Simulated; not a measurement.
Take the following structure.

```
Ti Ge
1.0
     4.99240    0.00000    0.00000
    -2.49620    4.26296    0.00000
     0.00000    0.00000   25.91566
Ti Ge
6 12
Direct
  0.00000 0.50000 0.29120
  0.50000 0.00000 0.37464
  0.50000 0.50000 0.45785
  0.00000 0.00000 0.54215
  0.00000 0.50000 0.62536
  0.50000 0.00000 0.70880
  0.65355 0.83530 0.28501
  0.34645 0.16470 0.28501
  0.82699 0.66904 0.37185
  0.17301 0.33096 0.37185
  0.16587 0.83287 0.45800
  0.83413 0.16713 0.45800
  0.33413 0.66713 0.54200
  0.66587 0.33287 0.54200
  0.67301 0.83096 0.62815
  0.32699 0.16904 0.62815
  0.84645 0.66470 0.71499
  0.15355 0.33530 0.71499
```

Describe what this structure looks like.

Answer. Chemical formula TiGe$_{2}$. Counting shared atoms by their share gives 6 Ti, 12 Ge, or 18 atoms.

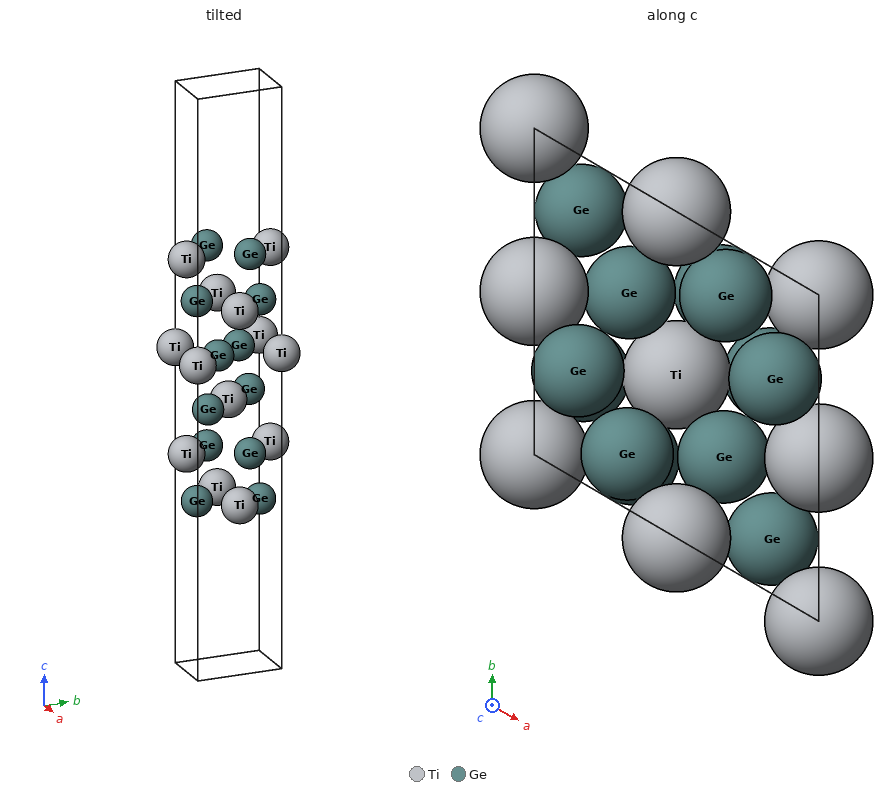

Shown here is a spheres-only view of the crystal, taken slightly off an axis and along the c axis. The simulation cell is drawn as a box. Colours: titanium light grey, germanium teal.

The structure was taken from a structure as deposited in the Crystallography Open Database, from which, or from its relaxed cell, a slab was cut. The atoms were relaxed in a fixed cell with DFT PBEsol, scalar-relativistic, plane waves, PAW.

Cost: the PBEsol relaxation behind this (18 atoms in its input) took 40 min of wall time on 2 threads of AMD EPYC 7R43 (Zen 3), with a peak memory of 2.4 GiB. Command: `dft run input.yaml --threads 2 --pin off --max-ram 5120MiB --backend cpu --events-out ev --progress --plain --runs-dir out`. The host was shared, so the time is rough. The program was a development build.
